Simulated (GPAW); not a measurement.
# CuPd (Cmmm) in GPAW: further runs

Aim: see how the results for CuPd move with the level of theory and the settings. Levels: PBEsol, PBEsol+D3. Tasks: relaxation of cell and atoms.

All numbers are computed with GPAW 26.7.0; they aren't measurements. Logs are shortened: lines on timing, memory, paths and dates and some standing lists are left out, and cuts for length are marked. The log counts tension as positive stress, the text compression.

**1. Starting point**

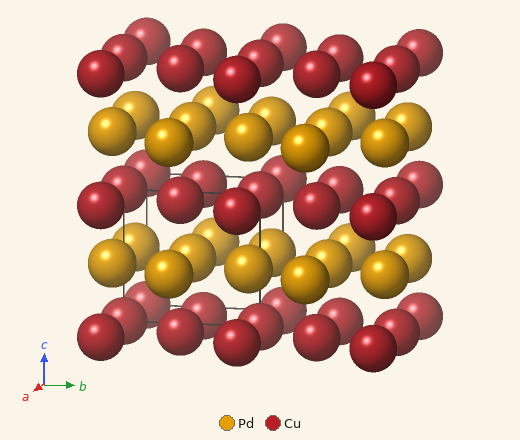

The structure, seen slightly off an axis (palladium amber, copper red).

The cell comes from a database or a generator and needn't be the stable form of this composition.

**2. Relaxation of cell and atoms, PBEsol**

File run.py:

```python
from ase import Atoms
from ase.filters import FrechetCellFilter
from ase.io import write
from ase.optimize import BFGS
from gpaw import GPAW, PW, setup_paths

setup_paths.insert(0, '.')

atoms = Atoms(['Pd', 'Cu'],
              cell=[[1.517327, -2.19697, 0.0],
                    [1.517327, 2.19697, 0.0],
                    [0.0, 0.0, 4.187999]],
              scaled_positions=[[0.5, 0.5, 0.5],
                                [0.0, 0.0, 0.0]],
              pbc=True)

calc = GPAW(mode=PW(600),
            xc='PBEsol',
            kpts={'size': (8, 8, 5), 'gamma': True},
            occupations={'name': 'fermi-dirac', 'width': 0.05},
            nbands=26,
            convergence={'density': 1e-05, 'forces': 0.0001},
            maxiter=150,
            txt='gpaw.txt')
atoms.calc = calc
opt = BFGS(FrechetCellFilter(atoms), trajectory='relax.traj', logfile='-')
done = opt.run(fmax=0.02, steps=60)
calc.write('gs.gpw')
write('result.traj', atoms)
print('Converged:', done)
print('Cell:', atoms.cell.cellpar().round(4))
print('Volume:', round(atoms.get_volume(), 4))
print(atoms.get_scaled_positions().round(5))
```

Potentials or basis: PAW data sets generated in the run's folder for this functional, pw.

Run with:

```bash
$ gpaw-setup -f PBEsol Cu Pd
$ OMP_NUM_THREADS=1 python run.py
```

gpaw.txt:

```text
__  _  _
 | _ |_)|_||  |
 |__||  | ||/\| - 26.7.0

Input parameters:
  mode=PW(ecut=600.0),
  convergence={'density': 1e-05, 'forces': 0.0001},
  kpts=MonkhorstPack(size=(8, 8, 5), gamma=True),
  maxiter=150,
  nbands=26,
  occupations=Occupations(name='fermi-dirac', width=0.05),
  xc=XC(name='PBEsol')

Diagonalizing LCAO Hamiltonian
Converting LCAO to pw mode

           Pd

       Cu

Atoms  # Å, Bohr magnetons
|   | symbol |        x |        y |        z |    initial magnetic moments |
|---|--------|----------|----------|----------|-----------------------------|
| 0 |     Pd | 1.517327 | 0.000000 | 2.093999 | ( 0.0000,  0.0000,  0.0000) |
| 1 |     Cu | 0.000000 | 0.000000 | 0.000000 | ( 0.0000,  0.0000,  0.0000) |
[... 712 lines left out ...]
       Cu

Atoms  # Å, Bohr magnetons
|   | symbol |        x |         y |        z |    initial magnetic moments |
|---|--------|----------|-----------|----------|-----------------------------|
| 0 |     Pd | 1.491081 | -0.000000 | 2.063040 | ( 0.0000,  0.0000,  0.0000) |
| 1 |     Cu | 0.000000 |  0.000000 | 0.000000 | ( 0.0000,  0.0000,  0.0000) |

Unit cell  # Å
| periodic |         x |         y |         z |  lengths |     angles |
|----------|-----------|-----------|-----------|----------|------------|
|      yes |  1.491081 | -2.164623 |  0.000000 | 2.628482 |  90.000000 |
|      yes |  1.491081 |  2.164623 | -0.000000 | 2.628482 |  90.000000 |
|      yes | -0.000000 | -0.000000 |  4.126080 | 4.126080 | 110.878690 |

Number of symmetries: 8
Symmetry operations  # r_c * U_cc + t_c -> r_c
|   | kind |            matrix            |
|---|------|------------------------------|
| 0 |  E   |  1, 0, 0,  0, 1, 0,  0, 0, 1 |
| 1 |  σ   |  1, 0, 0,  0, 1, 0,  0, 0,-1 |
| 2 |  σ   |  0, 1, 0,  1, 0, 0,  0, 0, 1 |
| 3 |  C2  |  0, 1, 0,  1, 0, 0,  0, 0,-1 |
| 4 |  σ   |  0,-1, 0, -1, 0, 0,  0, 0, 1 |
| 5 |  C2  |  0,-1, 0, -1, 0, 0,  0, 0,-1 |
| 6 |  C2  | -1, 0, 0,  0,-1, 0,  0, 0, 1 |
| 7 |  i   | -1, 0, 0,  0,-1, 0,  0, 0,-1 |
[... 211 lines left out ...]
       Cu

Atoms  # Å, Bohr magnetons
|   | symbol |        x |         y |        z |    initial magnetic moments |
|---|--------|----------|-----------|----------|-----------------------------|
| 0 |     Pd | 1.490662 |  0.000000 | 2.063761 | ( 0.0000,  0.0000,  0.0000) |
| 1 |     Cu | 0.000000 | -0.000000 | 0.000000 | ( 0.0000,  0.0000,  0.0000) |

Unit cell  # Å
| periodic |         x |         y |         z |  lengths |     angles |
|----------|-----------|-----------|-----------|----------|------------|
|      yes |  1.490662 | -2.165210 |  0.000000 | 2.628727 |  90.000000 |
|      yes |  1.490662 |  2.165210 | -0.000000 | 2.628727 |  90.000000 |
|      yes | -0.000000 | -0.000000 |  4.127522 | 4.127522 | 110.908252 |

Number of symmetries: 8
Symmetry operations  # r_c * U_cc + t_c -> r_c
|   | kind |            matrix            |
|---|------|------------------------------|
| 0 |  E   |  1, 0, 0,  0, 1, 0,  0, 0, 1 |
| 1 |  σ   |  1, 0, 0,  0, 1, 0,  0, 0,-1 |
| 2 |  σ   |  0, 1, 0,  1, 0, 0,  0, 0, 1 |
| 3 |  C2  |  0, 1, 0,  1, 0, 0,  0, 0,-1 |
| 4 |  σ   |  0,-1, 0, -1, 0, 0,  0, 0, 1 |
| 5 |  C2  |  0,-1, 0, -1, 0, 0,  0, 0,-1 |
| 6 |  C2  | -1, 0, 0,  0,-1, 0,  0, 0, 1 |
| 7 |  i   | -1, 0, 0,  0,-1, 0,  0, 0,-1 |
[... 907 lines left out ...]
No gap
No difference between direct/indirect transitions

Stress tensor  # eV/Ang^3
|         x |        y |        z |
|-----------|----------|----------|
| -0.013767 | 0.000000 | 0.000000 |
|  0.000000 | 0.032506 | 0.000000 |
|  0.000000 | 0.000000 | 0.042454 |

Forces  # eV/Ang
|        x |        y |       z |
|----------|----------|---------|
| -0.00000 | -0.00000 | 0.00000 |  # Pd   0
| -0.00000 |  0.00000 | 0.00000 |  # Cu   1

Interpolating wave functions to new cell

          Pd
[... 224 lines left out ...]
Stress tensor  # eV/Ang^3
|        x |        y |        z |
|----------|----------|----------|
| 0.015559 | 0.000000 | 0.000000 |
| 0.000000 | 0.005727 | 0.000000 |
| 0.000000 | 0.000000 | 0.012823 |

Forces  # eV/Ang
|        x |        y |       z |
|----------|----------|---------|
|  0.00000 | -0.00000 | 0.00000 |  # Pd   0
| -0.00000 |  0.00000 | 0.00000 |  # Cu   1

Interpolating wave functions to new cell

          Pd
[... 458 lines left out ...]
No gap
No difference between direct/indirect transitions

Stress tensor  # eV/Ang^3
|         x |         y |        z |
|-----------|-----------|----------|
| -0.010531 |  0.000000 | 0.000000 |
|  0.000000 | -0.001662 | 0.000000 |
|  0.000000 |  0.000000 | 0.000751 |

Forces  # eV/Ang
|       x |        y |       z |
|---------|----------|---------|
| 0.00000 |  0.00000 | 0.00000 |  # Pd   0
| 0.00000 | -0.00000 | 0.00000 |  # Cu   1

Interpolating wave functions to new cell

          Pd
[... 220 lines left out ...]
No gap
No difference between direct/indirect transitions

Stress tensor  # eV/Ang^3
|        x |         y |        z |
|----------|-----------|----------|
| 0.003060 |  0.000000 | 0.000000 |
| 0.000000 | -0.000682 | 0.000000 |
| 0.000000 |  0.000000 | 0.003516 |

Forces  # eV/Ang
|       x |        y |       z |
|---------|----------|---------|
| 0.00000 | -0.00000 | 0.00000 |  # Pd   0
| 0.00000 | -0.00000 | 0.00000 |  # Cu   1

Interpolating wave functions to new cell

          Pd
[... 218 lines left out ...]
No gap
No difference between direct/indirect transitions

Stress tensor  # eV/Ang^3
|        x |         y |        z |
|----------|-----------|----------|
| 0.000788 |  0.000000 | 0.000000 |
| 0.000000 | -0.001211 | 0.000000 |
| 0.000000 |  0.000000 | 0.002010 |

Forces  # eV/Ang
|        x |       y |       z |
|----------|---------|---------|
| -0.00000 | 0.00000 | 0.00000 |  # Pd   0
|  0.00000 | 0.00000 | 0.00000 |  # Cu   1
[... 222 lines left out ...]
No gap
No difference between direct/indirect transitions

Stress tensor  # eV/Ang^3
|         x |         y |        z |
|-----------|-----------|----------|
| -0.000183 |  0.000000 | 0.000000 |
|  0.000000 | -0.001260 | 0.000000 |
|  0.000000 |  0.000000 | 0.001027 |

Forces  # eV/Ang
|       x |       y |       z |
|---------|---------|---------|
| 0.00000 | 0.00000 | 0.00000 |  # Pd   0
| 0.00000 | 0.00000 | 0.00000 |  # Cu   1

# Writing to gs.gpw (mode='')
```

stdout:

```text
Step          Energy          fmax
BFGS:    0       -8.828491        0.694701
BFGS:    1       -8.843826        0.513796
BFGS:    2       -8.859071        0.070468
BFGS:    3       -8.859275        0.043949
BFGS:    4       -8.859334        0.049312
BFGS:    5       -8.860779        0.145009
BFGS:    6       -8.863242        0.254389
BFGS:    7       -8.825773        0.580745
BFGS:    8       -8.865063        0.209457
BFGS:    9       -8.866299        0.171887
BFGS:   10       -8.866226        0.140001
BFGS:   11       -8.868198        0.046939
BFGS:   12       -8.868287        0.026804
BFGS:   13       -8.868298        0.016792
Converged: True
Cell: [  2.6302   2.6302   4.2795  90.      90.     115.8135]
Volume: 26.652
[[0.5 0.5 0.5]
 [0.  0.  0. ]]
```

It took 4.5 min on 1 thread of Arm Neoverse V2, shared host; peak memory 0.3 GiB.

Results:

```
Free energy                            : -8.8683 eV
Relaxed volume                         : 13.33 Å³/atom
Relaxed cell                           : a = 2.630 Å, b = 2.630 Å, c = 4.279 Å, α = 90.00°, β = 90.00°, γ = 115.81°
Space group after relaxing (to 0.05 Å) : Cmmm (No. 65)
Energy gained by relaxing              : 20.0 meV/atom
Ionic steps                            : 14
Pressure after relaxing                : 0.0 GPa
Band gap on the k mesh                 : none (metal or under the smearing width)
```

Step by step:
```csv
step,energy change (eV),largest force (eV/Å),pressure (GPa),volume (Å³)
1,0.0000,0.0000,-7.44,27.92
2,-0.0154,0.0000,-5.45,27.54
3,-0.0308,0.0000,0.52,26.56
4,-0.0310,0.0000,0.00,26.63
5,-0.0310,0.0000,-0.06,26.64
6,-0.0324,0.0000,-1.12,26.81
7,-0.0343,0.0000,-2.32,27.00
8,0.0039,0.0000,-3.27,27.36
9,-0.0362,0.0000,-1.82,26.92
10,-0.0375,0.0000,-1.45,26.87
11,-0.0378,0.0000,0.61,26.59
12,-0.0398,0.0000,-0.31,26.70
13,-0.0399,0.0000,-0.08,26.67
14,-0.0399,0.0000,0.02,26.65
```

Final structure:
```
Pd Cu
1.0
     1.39744   -2.22830    0.00000
     1.39744    2.22830    0.00000
     0.00000    0.00000    4.27950
Pd Cu
1 1
Direct
  0.50000 0.50000 0.50000
  0.00000 0.00000 0.00000
```

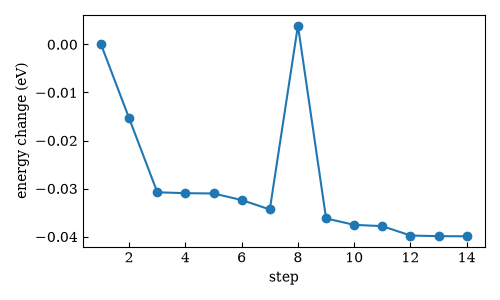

Energy along the run.

Caveat: with these Cu and Au data sets, volumes or pressures lay over 1.5 % or 2 GPa off other programs in two to four cells of ten; later steps reuse the first step's grids.

**3. Relaxation of cell and atoms, PBEsol+D3**

run.py, as its differences from that of step 2:

```diff
@@ -1,2 +1,3 @@
 from ase import Atoms
+from ase.calculators.mixing import SumCalculator
 from ase.filters import FrechetCellFilter
@@ -4,2 +5,3 @@
 from ase.optimize import BFGS
+from dftd3.ase import DFTD3
 from gpaw import GPAW, PW, setup_paths
@@ -24,3 +26,3 @@
             txt='gpaw.txt')
-atoms.calc = calc
+atoms.calc = SumCalculator([calc, DFTD3(method='pbesol', damping='d3zero')])
 opt = BFGS(FrechetCellFilter(atoms), trajectory='relax.traj', logfile='-')
```

Potentials or basis: PAW data sets generated in the run's folder for this functional, pw.

Run with:

```bash
$ gpaw-setup -f PBEsol Cu Pd
$ OMP_NUM_THREADS=1 python run.py
```

gpaw.txt:

```text
__  _  _
 | _ |_)|_||  |
 |__||  | ||/\| - 26.7.0

Input parameters:
  mode=PW(ecut=600.0),
  convergence={'density': 1e-05, 'forces': 0.0001},
  kpts=MonkhorstPack(size=(8, 8, 5), gamma=True),
  maxiter=150,
  nbands=26,
  occupations=Occupations(name='fermi-dirac', width=0.05),
  xc=XC(name='PBEsol')

Diagonalizing LCAO Hamiltonian
Converting LCAO to pw mode

           Pd

       Cu

Atoms  # Å, Bohr magnetons
|   | symbol |        x |        y |        z |    initial magnetic moments |
|---|--------|----------|----------|----------|-----------------------------|
| 0 |     Pd | 1.517327 | 0.000000 | 2.093999 | ( 0.0000,  0.0000,  0.0000) |
| 1 |     Cu | 0.000000 | 0.000000 | 0.000000 | ( 0.0000,  0.0000,  0.0000) |

Unit cell  # Å
| periodic |        x |         y |        z |  lengths |     angles |
|----------|----------|-----------|----------|----------|------------|
|      yes | 1.517327 | -2.196970 | 0.000000 | 2.670011 |  90.000000 |
|      yes | 1.517327 |  2.196970 | 0.000000 | 2.670011 |  90.000000 |
|      yes | 0.000000 |  0.000000 | 4.187999 | 4.187999 | 110.738569 |

Number of symmetries: 8
Symmetry operations  # r_c * U_cc + t_c -> r_c
|   | kind |            matrix            |
|---|------|------------------------------|
| 0 |  E   |  1, 0, 0,  0, 1, 0,  0, 0, 1 |
| 1 |  σ   |  1, 0, 0,  0, 1, 0,  0, 0,-1 |
| 2 |  σ   |  0, 1, 0,  1, 0, 0,  0, 0, 1 |
| 3 |  C2  |  0, 1, 0,  1, 0, 0,  0, 0,-1 |
| 4 |  σ   |  0,-1, 0, -1, 0, 0,  0, 0, 1 |
| 5 |  C2  |  0,-1, 0, -1, 0, 0,  0, 0,-1 |
| 6 |  C2  | -1, 0, 0,  0,-1, 0,  0, 0, 1 |
| 7 |  i   | -1, 0, 0,  0,-1, 0,  0, 0,-1 |
[... 188 lines left out ...]
|         19 |        29.315 |     0.000 |
|         20 |        29.679 |     0.000 |
|        ... |               |           |
|         25 |        35.040 |     0.000 |

No gap
No difference between direct/indirect transitions

Stress tensor  # eV/Ang^3
|        x |        y |        z |
|----------|----------|----------|
| 0.049761 | 0.000000 | 0.000000 |
| 0.000000 | 0.044480 | 0.000000 |
| 0.000000 | 0.000000 | 0.045108 |

Forces  # eV/Ang
|       x |       y |       z |
|---------|---------|---------|
| 0.00000 | 0.00000 | 0.00000 |  # Pd   0
| 0.00000 | 0.00000 | 0.00000 |  # Cu   1

Interpolating wave functions to new cell

           Pd

       Cu

Atoms  # Å, Bohr magnetons
|   | symbol |        x |         y |         z |    initial magnetic moments |
|---|--------|----------|-----------|-----------|-----------------------------|
| 0 |     Pd | 1.504555 |  0.000000 |  2.080515 | ( 0.0000,  0.0000,  0.0000) |
| 1 |     Cu | 0.000000 | -0.000000 | -0.000000 | ( 0.0000,  0.0000,  0.0000) |

Unit cell  # Å
| periodic |         x |         y |         z |  lengths |     angles |
|----------|-----------|-----------|-----------|----------|------------|
|      yes |  1.504555 | -2.181451 |  0.000000 | 2.649984 |  90.000000 |
|      yes |  1.504555 |  2.181451 | -0.000000 | 2.649984 |  90.000000 |
|      yes | -0.000000 | -0.000000 |  4.161029 | 4.161029 | 110.811635 |

Number of symmetries: 8
Symmetry operations  # r_c * U_cc + t_c -> r_c
|   | kind |            matrix            |
|---|------|------------------------------|
| 0 |  E   |  1, 0, 0,  0, 1, 0,  0, 0, 1 |
| 1 |  σ   |  1, 0, 0,  0, 1, 0,  0, 0,-1 |
| 2 |  σ   |  0, 1, 0,  1, 0, 0,  0, 0, 1 |
| 3 |  C2  |  0, 1, 0,  1, 0, 0,  0, 0,-1 |
| 4 |  σ   |  0,-1, 0, -1, 0, 0,  0, 0, 1 |
| 5 |  C2  |  0,-1, 0, -1, 0, 0,  0, 0,-1 |
| 6 |  C2  | -1, 0, 0,  0,-1, 0,  0, 0, 1 |
| 7 |  i   | -1, 0, 0,  0,-1, 0,  0, 0,-1 |
[... 135 lines left out ...]
SCF iterations
|iter     | |      energy | eigst |  dens |force |
|---------|-|-------------|-------|-------|------|
|iter:   1| |   -8.879340 | -1.49 |       |      |
|iter:   2| |   -8.867322 | -4.09 | -1.80 |      |
|iter:   3| |   -8.844970 | -3.27 | -1.88 |      |
|iter:   4| |   -8.845783 | -4.23 | -2.58 |      |
|iter:   5| |   -8.844544c| -4.92 | -2.60 |      |
|iter:   6| |   -8.844929c| -4.59 | -2.88 |      |
|iter:   7| |   -8.844989c| -5.71 | -3.48 |      |
|iter:   8| |   -8.844989c| -7.21 | -3.96 |      |
|iter:   9| |   -8.844988c| -8.23c| -4.44 |      |
|iter:  10| |   -8.844988c| -8.81c| -4.80 |      |
|iter:  11| |   -8.844988c| -9.56c| -5.84c|      |
|iter:  12| |   -8.844988c|-10.03c| -6.29c|-25.68c|

Converged in 12 steps
Energy contributions relative to reference atoms: (reference = -182145.080676)

Energy contributions:
  Kinetic:         -16.597367
  Coulomb:           9.209042
  Zero:             -0.112079
  External:          0.000000
  Xc:               -1.339038
  Entropy:          -0.011090
  Spinorbit:         0.000000
  ----------------------------
  Free energy:      -8.850533
  Extrapolated:     -8.844988
[... 23 lines left out ...]
|         19 |        29.774 |     0.000 |
|         20 |        30.149 |     0.000 |
|        ... |               |           |
|         25 |        35.639 |     0.000 |

No gap
No difference between direct/indirect transitions

Stress tensor  # eV/Ang^3
|        x |        y |        z |
|----------|----------|----------|
| 0.029624 | 0.000000 | 0.000000 |
| 0.000000 | 0.024121 | 0.000000 |
| 0.000000 | 0.000000 | 0.025079 |

Forces  # eV/Ang
|        x |       y |       z |
|----------|---------|---------|
|  0.00000 | 0.00000 | 0.00000 |  # Pd   0
| -0.00000 | 0.00000 | 0.00000 |  # Cu   1

Interpolating wave functions to new cell
[... 2138 lines left out ...]
Stress tensor  # eV/Ang^3
|         x |         y |         z |
|-----------|-----------|-----------|
| -0.053186 | -0.000000 |  0.000000 |
| -0.000000 | -0.039451 |  0.000000 |
|  0.000000 |  0.000000 | -0.024530 |

Forces  # eV/Ang
|        x |        y |       z |
|----------|----------|---------|
|  0.00000 | -0.00000 | 0.00000 |  # Pd   0
| -0.00000 |  0.00000 | 0.00000 |  # Cu   1

Interpolating wave functions to new cell

          Pd

       Cu

Atoms  # Å, Bohr magnetons
|   | symbol |        x |        y |         z |    initial magnetic moments |
|---|--------|----------|----------|-----------|-----------------------------|
| 0 |     Pd | 1.350742 | 0.000000 |  2.152974 | ( 0.0000,  0.0000,  0.0000) |
| 1 |     Cu | 0.000000 | 0.000000 | -0.000000 | ( 0.0000,  0.0000,  0.0000) |
[... 693 lines left out ...]
Forces  # eV/Ang
|       x |        y |       z |
|---------|----------|---------|
| 0.00000 | -0.00000 | 0.00000 |  # Pd   0
| 0.00000 |  0.00000 | 0.00000 |  # Cu   1

# Writing to gs.gpw (mode='')
```

It took 4.5 min on 1 thread of Arm Neoverse V2, shared host; peak memory 0.3 GiB.

What came out:

| Quantity | Value |
| --- | --- |
| Free energy | -9.9727 eV |
| Relaxed volume | 12.91 Å³/atom |
| Relaxed cell | a = 2.600 Å, b = 2.600 Å, c = 4.301 Å, α = 90.00°, β = 90.00°, γ = 117.42° |
| Space group after relaxing (to 0.05 Å) | Cmmm (No. 65) |
| Energy gained by relaxing | 64.5 meV/atom |
| Ionic steps | 14 |
| Pressure after relaxing | 0.1 GPa |
| Band gap on the k mesh | none (metal or under the smearing width) |
| Dispersion energy per atom | -0.564 eV |

Step by step:
```
step  energy change (eV)  largest force (eV/Å)  pressure (GPa)  volume (Å³)
   1              0.0000                0.0000          -11.78        27.92
   2             -0.0399                0.0000           -9.01        27.31
   3             -0.0853                0.0000            1.79        25.55
   4             -0.0871                0.0000            0.09        25.79
   5             -0.0881                0.0000           -0.22        25.83
   6             -0.1066                0.0000           -4.24        26.43
   7             -0.0176                0.0000           -7.12        27.25
   8             -0.1177                0.0000           -3.57        26.32
   9             -0.1232                0.0000           -2.85        26.22
  10             -0.1282                0.0000           -0.14        25.86
  11             -0.1289                0.0000           -0.23        25.86
  12             -0.1290                0.0000           -0.03        25.83
  13             -0.1290                0.0000            0.11        25.81
  14             -0.1290                0.0000            0.10        25.81
```

Final structure:
```
Pd Cu
1.0
     1.35046   -2.22209    0.00000
     1.35046    2.22209    0.00000
     0.00000    0.00000    4.30053
Pd Cu
1 1
Direct
  0.50000 0.50000 0.50000
  0.00000 0.00000 0.00000
```

Levels at points of the mesh, in eV from the Fermi level:
```tsv
k point	band 9	band 10	band 11	band 12	band 13	band 14	band 15	band 16	band 17	band 18
(0.00, 0.00, 0.00)	-2.24	-2.05	-1.90	-1.57	-0.64	-0.05	0.14	6.15	17.50	20.37
(0.50, 0.00, 0.00)	-2.48	-1.75	-1.37	-1.13	0.27	1.52	3.21	9.57	10.17	11.91
(0.50, 0.50, 0.00)	-1.30	-1.07	-0.38	-0.36	-0.35	0.49	5.44	7.34	7.80	12.29
```

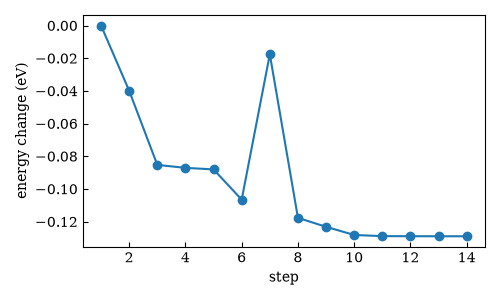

Energy along the run.

Caveat: with these Cu and Au data sets, volumes or pressures lay over 1.5 % or 2 GPa off other programs in two to four cells of ten; later steps reuse the first step's grids; pairwise dispersion overbinds metals, which lowers pressure and volume.
